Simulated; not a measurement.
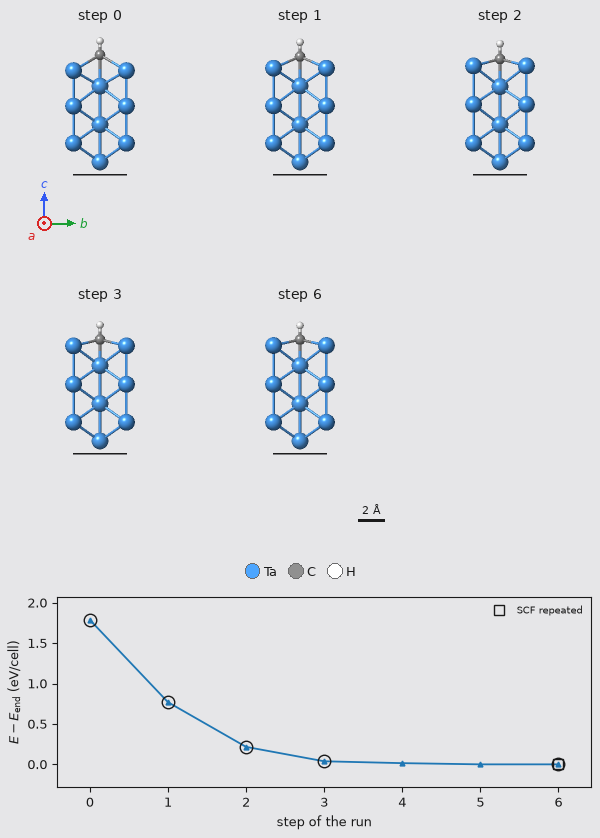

Frames of a constrained relaxation of a slab of composition Ta6HC (cut from the Fm-3m phase), marked on the history of the run. Style: ball-and-stick. Shown: the 2 × 1 repeat of the cell, outlined in the plane, without the vacuum, along the a axis.

Case: CH put over a Ta atom of a lower plane. The slab is the (1 1 0) face of Ta with CH on it. 3 atoms are held fixed.

Theory: DFT PBEsol, scalar-relativistic, plane waves, PAW. Settings: plane-wave cutoff 420 eV; k-point mesh 10 × 7 × 1; occupations gaussian; smearing width 0.1 eV; no spin polarisation; dipole correction; atoms relaxed in a fixed cell; force threshold 0.03 eV/Å; at most 70 steps.

Q: Describe the path.

A: The C atom moves most: 0.45 Å along the normal (−c). By element the largest moves are C 0.45 Å, H 0.44 Å, Ta 0.33 Å. The cell doesn't change. Near-neighbour distances that change, for instance: C–Ta 2.460 → 2.059 Å, Ta–Ta 2.801 → 3.062 Å, C–Ta 2.842 → 2.599 Å, Ta–Ta 2.833 → 3.013 Å. Among the angles between lasting bonds that change: Ta–C–Ta 128.3° → 159.4°, Ta–C–Ta 64.1° → 79.7°, Ta–C–H 115.9° → 100.3°. Over 5 accepted moves (6 points after the start) the energy falls by 1.788 eV per cell of the calculation. The largest force component left free by the constraints goes from 3.5 to 0.029 eV/Å. 1 step only repeated the SCF at the same geometry. From step 0 to 1: a Ta atom moves most (0.19 Å), energy −1.018 eV per cell of the calculation. From step 1 to 2: the C atom moves most (0.20 Å), energy −0.553 eV per cell of the calculation. From step 2 to 3: the H atom moves most (0.17 Å), energy −0.178 eV per cell of the calculation. From step 3 to 6: the H atom moves most (0.05 Å), energy −37.9 meV per cell of the calculation.

Limits of the set-up: the periodic images lie only 3.0 Å apart, so the values are limited by the cell's size.

Time and hardware: the PBEsol relaxation behind this (8 atoms in its input) took 65 s on 2 threads of Intel Xeon 6975P-C (Granite Rapids), with a peak memory of 0.78 GiB. Command: `dft run input.yaml --threads 2 --pin off --max-ram 5120MiB --backend cpu --events-out ev --progress --plain --runs-dir out`. The host was shared, so the time is rough. The program was a development build.
